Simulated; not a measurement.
The structure in question:

```
Cs Ge Cl
1.0
     7.76953    0.00000    0.00000
    -3.88476    6.72861    0.00000
     0.00000    0.00000    9.73584
Cs Ge Cl
3 3 9
Direct
  0.33333 0.66667 0.66584
  0.00000 0.00000 0.99917
  0.66667 0.33333 0.33251
  0.33333 0.66667 0.18339
  0.00000 0.00000 0.51672
  0.66667 0.33333 0.85005
  0.18126 0.36252 0.31337
  0.18126 0.81874 0.31337
  0.63748 0.81874 0.31337
  0.84793 0.69585 0.64670
  0.84793 0.15207 0.64670
  0.30415 0.15207 0.64670
  0.51459 0.02919 0.98004
  0.51459 0.48541 0.98004
  0.97081 0.48541 0.98004
```

> Summarise the structure in words.

The formula is CsGeCl3. It takes space group R3m (No. 160) on a rhombohedral (trigonal R) lattice. Counting shared atoms by their share gives 3 Cs, 3 Ge, 9 Cl, or 15 atoms. Around each Cs lie twelve Cl at 3.89 to 4.00 Å. The Ge atoms are each bonded to three Cl in a trigonal pyramidal arrangement at 2.41 Å. Cl bonds to four Cs and one Ge in a distorted square pyramidal arrangement (3.89 to 4.00 Å to Cs, 2.41 Å to Ge). With all bonds counted the structure is a three-dimensional framework. Leaving out the bonds to Cs, what remains is separate GeCl3 groups.

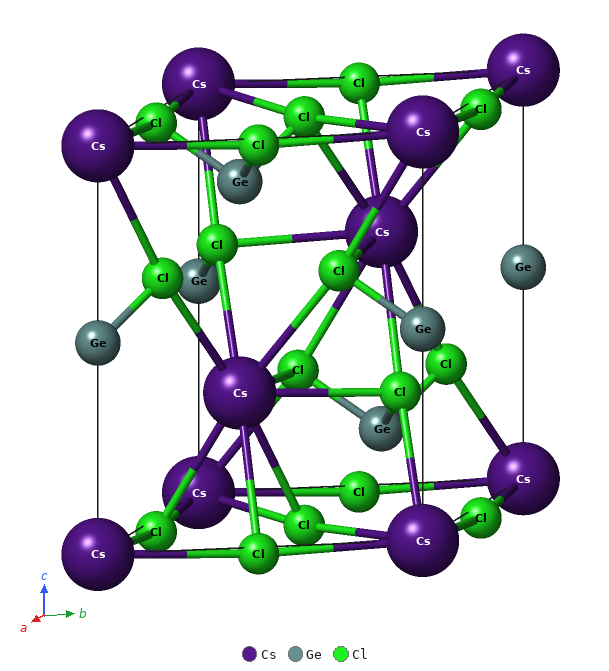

Crystal structure, ball-and-stick style, seen slightly off an axis. The wireframe shows the conventional unit cell. Colours: caesium purple, germanium teal, chlorine green.

It goes back to a structure listed in the Materials Project. Relaxation method: unnamed code, DFT PBE, scalar-relativistic, plane waves, PAW.

Timing: the PBE cell relaxation behind this (5 atoms in its input) took 39 s of wall time on one thread of Arm Neoverse V1, with a peak memory of 0.44 GiB. Launch command: `dft run input.yaml --threads 1 --pin off --max-ram 2560MiB --backend cpu --events-out ev --progress --plain --runs-dir out`. The host was shared with other jobs. The program was a development build.
